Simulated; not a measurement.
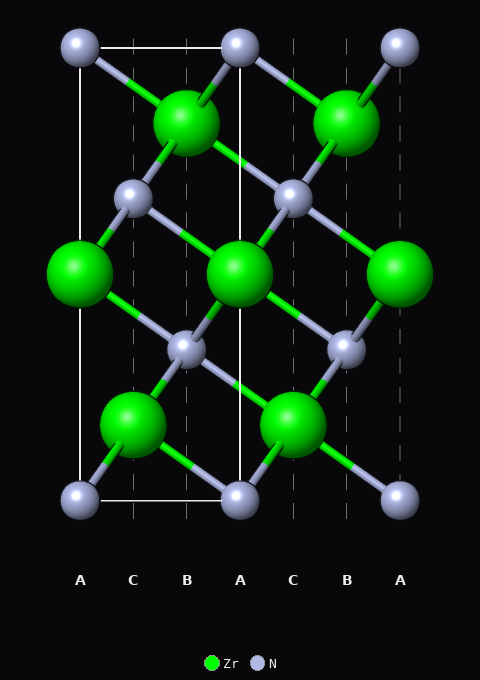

The picture looks along a close-packed row of the hexagonal mesh; [111] points upwards. The dashed lines mark the three columns A (0, 0), B (1/3, 2/3) and C (2/3, 1/3). The box is the hexagonal cell of the face-centred cubic lattice. The sequence starts with the first layer at or above the cell's origin.

The compound is ZrN, taken as coordinates from a relaxation with the program, DFT PBE, scalar-relativistic, plane waves, PAW.

List the layers of one repeat.

N(A) – Zr(C) – N(B) – Zr(A) – N(C) – Zr(B) (six layers in 7.96 Å).

How are the N layers alone stacked?

N layers alone: ABC, the cubic close-packed type.

Which positions between or in the N layers do the other atoms fill?

Zr: three octahedral sites in each hexagonal cell.

Timing: a run of the PBE cell relaxation behind this (2 atoms in its input) needed 5.3 s (wall time) on 2 threads of Intel Xeon Platinum 8375C (Ice Lake), with a peak memory of 0.43 GiB. The host was shared with other jobs. The program was a development build.
